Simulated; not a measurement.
System: Al, space group Fm-3m (No. 225).

Starting cell:
```
CELL_PARAMETERS angstrom
-3.98273 3.98273 0.00000
-3.98273 0.00000 3.98273
0.00000 3.98273 3.98273
ATOMIC_POSITIONS crystal
Al 0.00000 0.00000 0.00000
Al 0.50000 0.00000 0.00000
Al 0.00000 0.50000 0.00000
Al 0.00000 0.00000 0.50000
Al 0.50000 0.50000 0.00000
Al 0.50000 0.00000 0.50000
Al 0.00000 0.50000 0.50000
Al 0.50000 0.50000 0.50000
```

Method: one atom of a crystal moved along a line, all else fixed, by plane-wave density functional theory with PAW datasets, free energies less that of the undisturbed cell; scalar-relativistic. Level: PBE with D3(BJ), no spin polarisation.

wave cutoff 420 eV; k mesh 14×14×14; occupations Gaussian; smearing width 0.15 eV; k shift (0, 0, 0) (mesh steps); start relaxed; moved atom 1; direction (0, 1, 0) (Cartesian unit vector).

The points at displacement −0.1333, 0.0667 and 0.2 follow from computed ones by symmetry.

Describe the result: the energy change against displacement. The displacement takes the values −0.2000, −0.1333, −0.0667, 0.0000, 0.0333, 0.0667, 0.1000, 0.1333, 0.1667, 0.2000 Å.

The energy rises on both sides of the starting structure, which is therefore the lowest of these points. The energy change is 0.1075 eV/cell at displacement −0.2000 Å and 0.1075 eV/cell at 0.2000 Å; the lowest computed point is at displacement 0.0000 Å (0.0000 eV/cell). The harmonic force constant k (E = k x²/2 near the start) is 5.31 eV/Å².

```json
{"displacement (Å)": "-0.2000", "energy change (eV/cell)": "0.1075"}
{"displacement (Å)": "-0.1333", "energy change (eV/cell)": "0.0474"}
{"displacement (Å)": "-0.0667", "energy change (eV/cell)": "0.0118"}
{"displacement (Å)": "0.0000", "energy change (eV/cell)": "0.0000"}
{"displacement (Å)": "0.0333", "energy change (eV/cell)": "0.0029"}
{"displacement (Å)": "0.0667", "energy change (eV/cell)": "0.0118"}
{"displacement (Å)": "0.1000", "energy change (eV/cell)": "0.0266"}
{"displacement (Å)": "0.1333", "energy change (eV/cell)": "0.0474"}
{"displacement (Å)": "0.1667", "energy change (eV/cell)": "0.0744"}
{"displacement (Å)": "0.2000", "energy change (eV/cell)": "0.1075"}
```

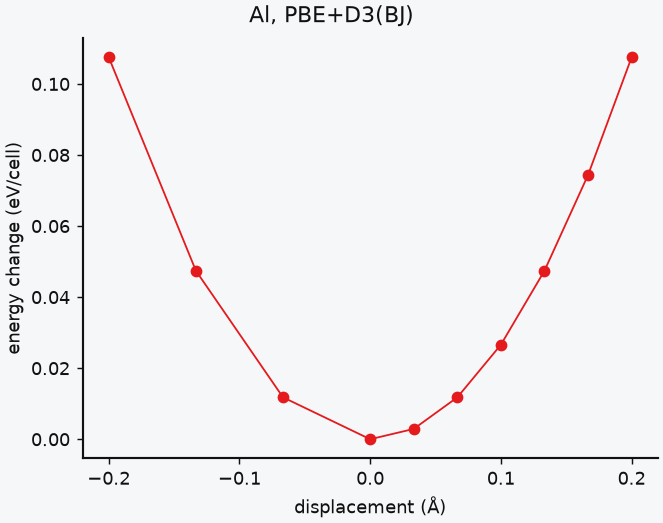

Run times: 7 of the runs behind this (PBE+D3(BJ) single point; inputs of 8 atoms) took 4.5 to 16 s of wall time each (median 12 s), on one thread of AMD EPYC 9R45 (Zen 5). Launch command: `dft run input.yaml --threads 1 --pin off --max-ram 2560MiB --backend cpu --events-out ev --progress --plain --runs-dir out`. The hosts were shared, so the times are rough. The program was a development build.
